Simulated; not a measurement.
## Geometry relaxation of C (part 1 of 3)

The run: geometry relaxation of C (4 atoms in the cell). Method and program: DFT PBE+D3(BJ), scalar-relativistic, plane waves, PAW, no spin polarisation.

The structure derives from a Materials Project entry.

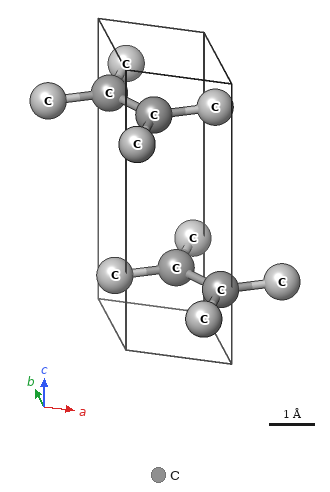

**Figure 1.** The input geometry (ball-and-stick view of the cell of the calculation, seen at an oblique angle; neighbours outside the cell are drawn fainter). An atom can appear more than once, as a periodic image. Near neighbours in the periodic cell (some may lie outside the picture): C has 3 C at 1.42 Å.

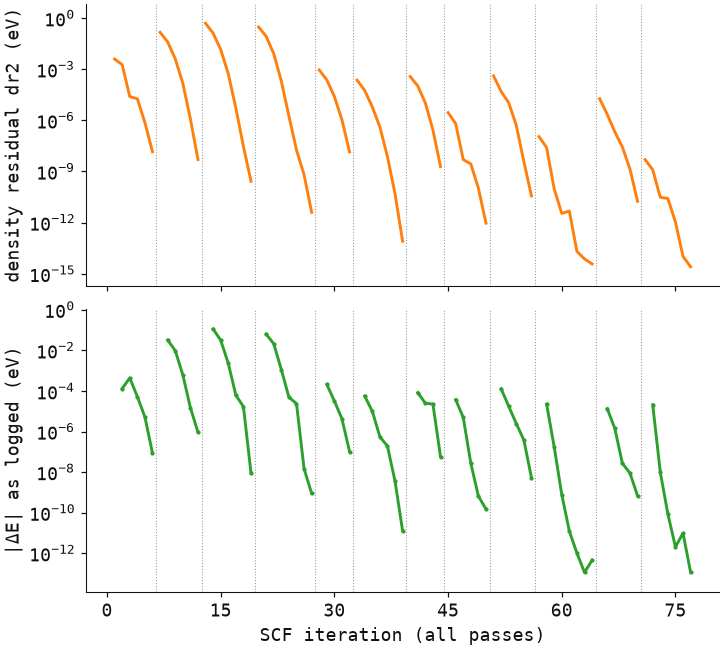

**Figure 2.** Convergence of the self-consistent field: density residual dr2 and size of the energy change against the SCF iteration. The dotted lines part the SCF passes of the relaxation: geometry steps, rejected trials and re-solves on a re-selected basis. The 12 passes take 5 to 8 iterations each, 77 in all.

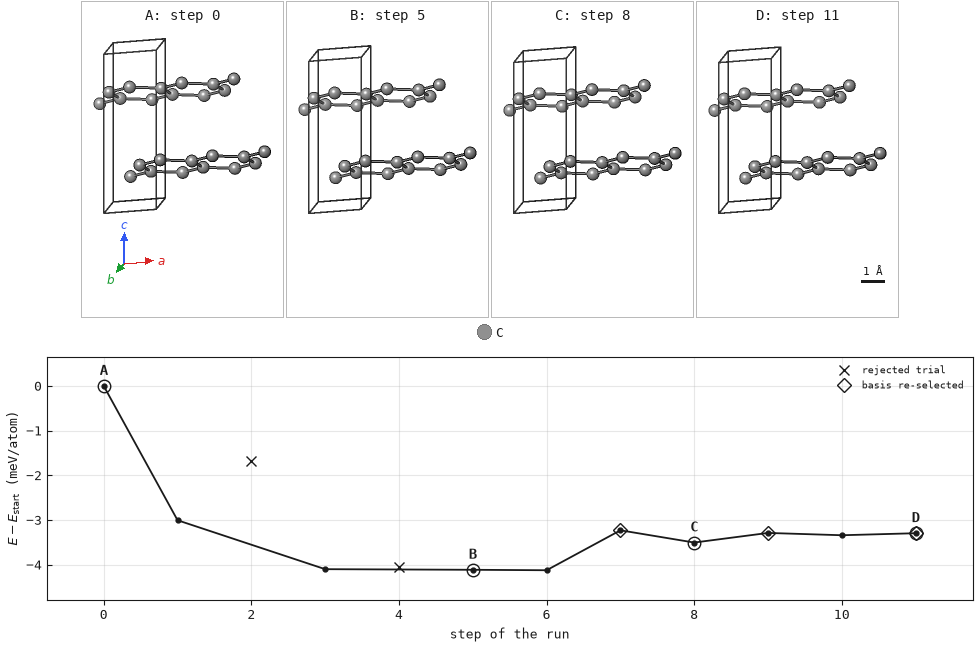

**Figure 3.** Frames of the relaxation (ball-and-stick view of the cell of the calculation, repeated 3 × 2 × 1, seen at an oblique angle) above the curves, on which the letters mark them (the first geometry is step 0 here and step 1 in the log).

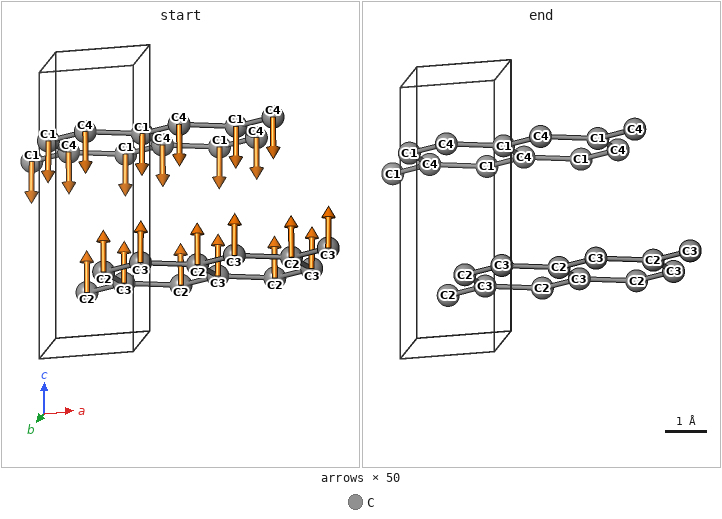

**Figure 4.** Before (left) and after (right) the relaxation, at one scale (ball-and-stick view of the cell of the calculation, repeated 3 × 2 × 1, seen at an oblique angle). The orange arrows give the displacements (without the part carried along by the change of the cell), magnified 50 times. The largest moves relative to the cell, 0.021 Å, are those of C1, C2, C3 and C4. The drawn cell changes as follows: a = b 2.456 → 2.465 Å (+0.3 %), c 7.173 → 6.799 Å (−5.2 %); the volume changes by −4.5 %. Among the contacts that change: C1–C4 1.418 → 1.423 Å. The space group (tolerance 0.01 Å) goes from Cmme (No. 67) to Fmmm (No. 69). After 8 geometry steps the energy has fallen by 3.3 meV per atom. The largest force component goes from 0.025 to under 0.0001 eV/Å. Pressure: 2.65 GPa at the start and −0.01 GPa at the end. The line search rejected the trial steps at points 2, 4 (counted from 0) and went back. 2 further SCFs at an unchanged geometry re-selected the plane-wave basis for the new cell. The energy change given includes the shifts at the re-selections in mid-walk, which come without any move. A last SCF at the same geometry on a re-selected plane-wave basis shifts the energy by +0.0 meV per atom. (Atoms are counted from 1 in the order of the input.)

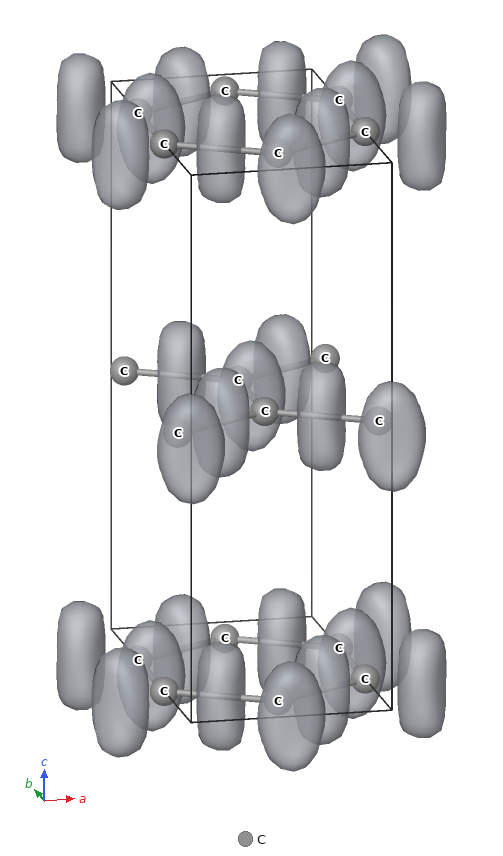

**Figure 5.** Isosurface of the ELF at 0.8 (grey), seen slightly off an axis. Core shells and regions of very low density are left out. Sticks mark near contacts. The outline is the cell set on symmetry axes. The ELF exceeds this value in twelve regions between bonded C–C atoms (shared pairs), counted in one cell of 8 atoms.  Values along some short contacts: C–C (1.42 Å): the ELF peaks at about 0.95 between the atoms (localised, shared-pair bonding). The plotted fields are those of the smooth pseudo-waves, so they aren't physical inside the PAW spheres.

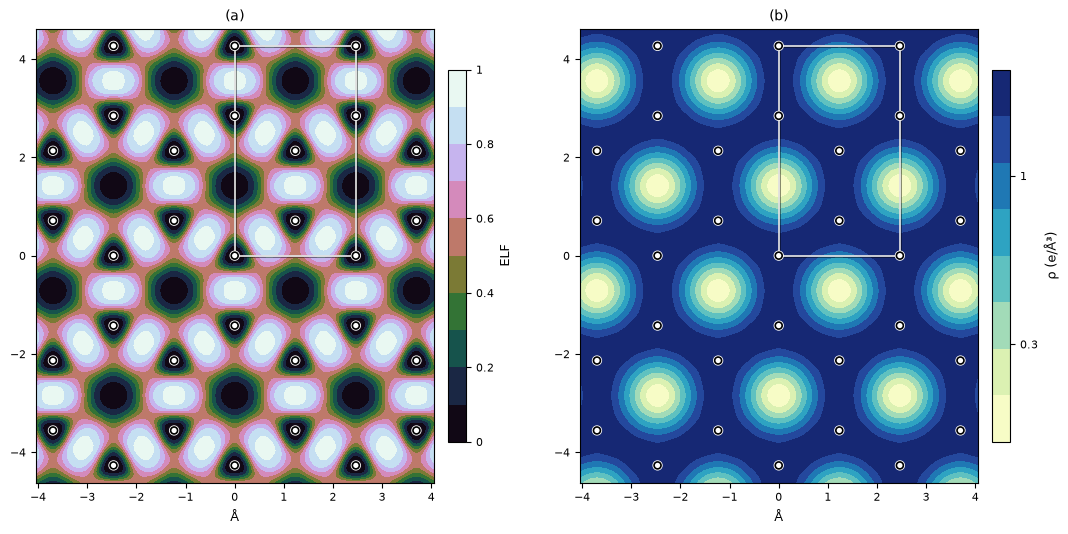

**Figure 6.** (a) ELF; (b) valence pseudo-density on the (001) plane of the conventional cell. Circles mark the nuclei in the plane (C). C–C (1.42 Å): the density is about 2 e/Å³ at the midpoint; the ELF peaks at about 0.95 between the atoms (a shared electron pair). Away from the nuclei the density in this plane falls to 0.15 e/Å³ at its lowest.

The input and output of the run follow.

## The input
```yaml
crystal:
  lattice:
    - [1.22804797, -2.12706182, 0.0]
    - [1.22804797, 2.12706182, 0.0]
    - [0.0, 0.0, 7.17326776]
  atoms:
    - { symbol: C, position: [0.08337946, 0.91662054, 0.7531376] }
    - { symbol: C, position: [0.58337946, 0.41662054, 0.2468624] }
    - { symbol: C, position: [0.91662054, 0.08337946, 0.2468624] }
    - { symbol: C, position: [0.41662054, 0.58337946, 0.7531376] }
basis:
  ecutwfc: 420
kpoints:
  mp_grid: { grid: [18, 18, 6] }
hamiltonian:
  xc: pbe
  dispersion: d3bj
scf:
  occupations: { method: gaussian, width: 0.1 }
output:
  forces: true
  stress: true
  eigenvalues: true
  write_density: true
  write_potential: true
  elf: true
  volumetric_format: npy
relax:
  adjacent_minimum: "off"
  f_tol: 0.005
  max_steps: 80
  cell: { stress_tol: 0.05 }
```

Launch command:
```bash
dft run input.yaml --threads 2 --pin off --max-ram 5120MiB --backend cpu --events-out ev --progress --plain --runs-dir out
```

## Log
```
Engine: dft, x86_64-unknown-linux-gnu
Pseudopotentials: kind: paw
Pseudopotential: C, paw, valence charge 4, recommended cutoff 420 eV (normal), C.paw
Functional definition: PBE
  parameter kappa = 0.804
  parameter beta = 0.06672455060314922
  exchange = pbe_x(kappa = kappa, mu = beta*pi^2/3)
  correlation = pbe_c(beta = beta)
Crystal: 4 atoms, lattice volume = 37.475 Å³
Basis set: ecut = 420 eV, 713 PW (Γ), exchange–correlation on 36×36×96 points (8 copies of the dense FFT grid, shifted against one another)
Bands: 12, of which v1, the nominal top of the filled ones, is band 8 counted from 1 (7 counted from 0)
Symmetry: 8 space group operations
Space group: Cmme (ITA 67), of the structure as read, at distance tolerance 3.3e-5 Å
k-points: 364 of 1944
Non-local potential: C, projectors of the file, l = 0: 2, l = 1: 2, l = 2: 1
PAW form: soft (Blöchl's): semilocal exchange-correlation on the pseudo side does not see the compensation charge
PAW one-centre angular grid: C, 110 points (default); XC on 64 Gauss nodes
Initial density: superposition of atomic densities (neutral atoms: chi_scale 0, normalization atom), corrected by the library's trained network
Initial wavefunctions: pseudopotential atomic-orbital guess
Functional: x = pbe(κ = 0.804, μ = 0.2195149727645171), c = pbe(β = 0.06672455060314922)
SCF iter   1: F=—  HF=-1004.321942 eV  |F-HF|=—  |Δ(HF+E_count)|=         —  Δρ=3.01e-3  dr2=4.02e-3  ethr=1.77e-3  ⟨swp⟩=5.5  Hψ=24325  notcnv=0
preconditioner: auto → none  [metal: Δε(μ)=0.024 eV  Ē_g=15.725 eV  σ=0.100 eV  W_gap=0.13  n_scr=4 (ndim 8)  ℏωp=24.3 eV  f_vac=0.055  D(μ)=0.08/eV (n_scr^D=0)  sad-step TF]
SCF iter   2: F=—  HF=-1004.321810 eV  |F-HF|=—  |Δ(HF+E_count)|=   1.31e-4  Δρ=1.83e-3  dr2=1.88e-3  ethr=2.51e-5  ⟨swp⟩=1.2  Hψ=7558  notcnv=0
SCF iter   3: F=—  HF=-1004.321373 eV  |F-HF|=—  |Δ(HF+E_count)|=   4.37e-4  Δρ=3.33e-4  dr2=2.52e-5  ethr=1.18e-5  ⟨swp⟩=2.2  Hψ=7340  notcnv=0
SCF iter   4: F=—  HF=-1004.321426 eV  |F-HF|=—  |Δ(HF+E_count)|=   5.30e-5  Δρ=1.01e-4  dr2=1.86e-5  ethr=1.58e-7  ⟨swp⟩=2.4  Hψ=7374  notcnv=0
SCF iter   5: F=—  HF=-1004.321421 eV  |F-HF|=—  |Δ(HF+E_count)|=   5.15e-6  Δρ=2.75e-5  dr2=7.38e-7  ethr=1.16e-7  ⟨swp⟩=2.1  Hψ=5885  notcnv=0
SCF iter   6: F=-1004.321421 eV  HF=-1004.321421 eV  |F-HF|=2.16e-9  |Δ(HF+E_count)|=   8.49e-8  Δρ=5.50e-6  dr2=1.43e-8  ethr=6.25e-10  ⟨swp⟩=10.1  Hψ=31954  notcnv=0
SCF 1 converged in 6 iterations: F = -1004.321421 eV  dr2 = 1.43e-8
  greatest PAW one-centre occupation: 0.675 electrons in one spin orbital (limit 2), on the C atom at site 3 (counted from 0), in its partial waves of l = 0
relax step   1: F+E_penalty+E_count = -1004.32142093 eV  Δ(F+E_penalty+E_count) = +0.000e0 eV  max|allowed force component| = 2.458e-2 eV/Å  Δτ_max = 0.0000 Å  P = +2.654 GPa  Ω = 37.475 Å³  (6 SCF iters, dr2 threshold 1.00e-7 eV, accepted)
Crystal: 4 atoms, lattice volume = 36.621 Å³
Basis set: ecut = 420 eV, 689 PW (Γ), exchange–correlation on 36×36×96 points (8 copies of the dense FFT grid, shifted against one another)
Initial density: handed on by an earlier stage of this run
Initial wavefunctions: those handed on with the density
iter 1 solved again at ethr=9.17e-4 eV; its pass at ethr=3.10e-3 eV (dr2=1.47e-1 eV) is discarded
SCF iter   1: F=—  HF=-1004.375798 eV  |F-HF|=—  |Δ(HF+E_count)|=         —  Δρ=2.23e-2  dr2=1.49e-1  ethr=9.17e-4  ⟨swp⟩=1.0  Hψ=36500  notcnv=0
preconditioner: auto → none  [metal: Δε(μ)=0.053 eV  Ē_g=15.704 eV  σ=0.100 eV  W_gap=0.29  n_scr=4 (ndim 8)  ℏωp=24.5 eV  f_vac=0.033  D(μ)=0.06/eV (n_scr^D=0)]
SCF iter   2: F=—  HF=-1004.343817 eV  |F-HF|=—  |Δ(HF+E_count)|=   3.20e-2  Δρ=7.66e-3  dr2=4.10e-2  ethr=9.17e-4  ⟨swp⟩=2.4  Hψ=8099  notcnv=0
SCF iter   3: F=—  HF=-1004.334041 eV  |F-HF|=—  |Δ(HF+E_count)|=   9.78e-3  Δρ=5.42e-3  dr2=4.16e-3  ethr=2.56e-4  ⟨swp⟩=2.1  Hψ=7392  notcnv=0
SCF iter   4: F=—  HF=-1004.333421 eV  |F-HF|=—  |Δ(HF+E_count)|=   6.20e-4  Δρ=1.18e-3  dr2=1.52e-4  ethr=2.60e-5  ⟨swp⟩=2.0  Hψ=7101  notcnv=0
SCF iter   5: F=—  HF=-1004.333436 eV  |F-HF|=—  |Δ(HF+E_count)|=   1.50e-5  Δρ=1.19e-4  dr2=1.22e-6  ethr=9.53e-7  ⟨swp⟩=2.4  Hψ=7137  notcnv=0
SCF iter   6: F=-1004.333437 eV  HF=-1004.333437 eV  |F-HF|=2.41e-9  |Δ(HF+E_count)|=   9.22e-7  Δρ=6.14e-6  dr2=5.00e-9  ethr=2.50e-9  ⟨swp⟩=10.8  Hψ=34752  notcnv=0
SCF 2 converged in 6 iterations: F = -1004.333437 eV  dr2 = 5.00e-9
  greatest PAW one-centre occupation: 0.673 electrons in one spin orbital (limit 2), on the C atom at site 3 (counted from 0), in its partial waves of l = 0
relax step   2: F+E_penalty+E_count = -1004.33343662 eV  Δ(F+E_penalty+E_count) = -1.202e-2 eV  max|allowed force component| = 1.615e-2 eV/Å  Δτ_max = 0.0605 Å  P = +0.703 GPa  Ω = 36.621 Å³  energy of the carried Pulay correction = +2.782e-3 eV  (6 SCF iters, dr2 threshold 4.00e-7 eV, accepted)
Crystal: 4 atoms, lattice volume = 35.568 Å³
Basis set: ecut = 420 eV, 665 PW (Γ), exchange–correlation on 36×36×96 points (8 copies of the dense FFT grid, shifted against one another)
SCF iter   1: F=—  HF=-1004.474832 eV  |F-HF|=—  |Δ(HF+E_count)|=         —  Δρ=4.18e-2  dr2=5.03e-1  ethr=3.10e-3  ⟨swp⟩=7.7  Hψ=30282  notcnv=0
preconditioner: auto → none  [insulator: Δε(μ)=0.135 eV  Ē_g=15.705 eV  σ=0.100 eV  W_gap=0.66  n_scr=4 (ndim 8)  ℏωp=24.9 eV  f_vac=0.036  D(μ)=0.03/eV (n_scr^D=0)  ε∞_Penn≈3.5]
SCF iter   2: F=—  HF=-1004.361584 eV  |F-HF|=—  |Δ(HF+E_count)|=   1.13e-1  Δρ=1.46e-2  dr2=1.33e-1  ethr=3.10e-3  ⟨swp⟩=2.5  Hψ=10479  notcnv=0
SCF iter   3: F=—  HF=-1004.330347 eV  |F-HF|=—  |Δ(HF+E_count)|=   3.12e-2  Δρ=1.02e-2  dr2=1.45e-2  ethr=8.29e-4  ⟨swp⟩=2.2  Hψ=7541  notcnv=0
SCF iter   4: F=—  HF=-1004.328057 eV  |F-HF|=—  |Δ(HF+E_count)|=   2.29e-3  Δρ=2.25e-3  dr2=5.41e-4  ethr=9.05e-5  ⟨swp⟩=2.0  Hψ=6937  notcnv=0
SCF iter   5: F=—  HF=-1004.328118 eV  |F-HF|=—  |Δ(HF+E_count)|=   6.11e-5  Δρ=2.28e-4  dr2=5.27e-6  ethr=3.38e-6  ⟨swp⟩=2.1  Hψ=7189  notcnv=0
SCF iter   6: F=—  HF=-1004.328101 eV  |F-HF|=—  |Δ(HF+E_count)|=   1.68e-5  Δρ=1.47e-5  dr2=2.88e-8  ethr=2.50e-9  ⟨swp⟩=11.9  Hψ=37489  notcnv=0
SCF iter   7: F=-1004.328101 eV  HF=-1004.328101 eV  |F-HF|=3.36e-10  |Δ(HF+E_count)|=   8.85e-9  Δρ=1.15e-6  dr2=2.67e-10  ethr=1.80e-10  ⟨swp⟩=5.9  Hψ=25015  notcnv=0
SCF 3 converged in 7 iterations: F = -1004.328101 eV  dr2 = 2.67e-10
  greatest PAW one-centre occupation: 0.671 electrons in one spin orbital (limit 2), on the C atom at site 3 (counted from 0), in its partial waves of l = 0
```
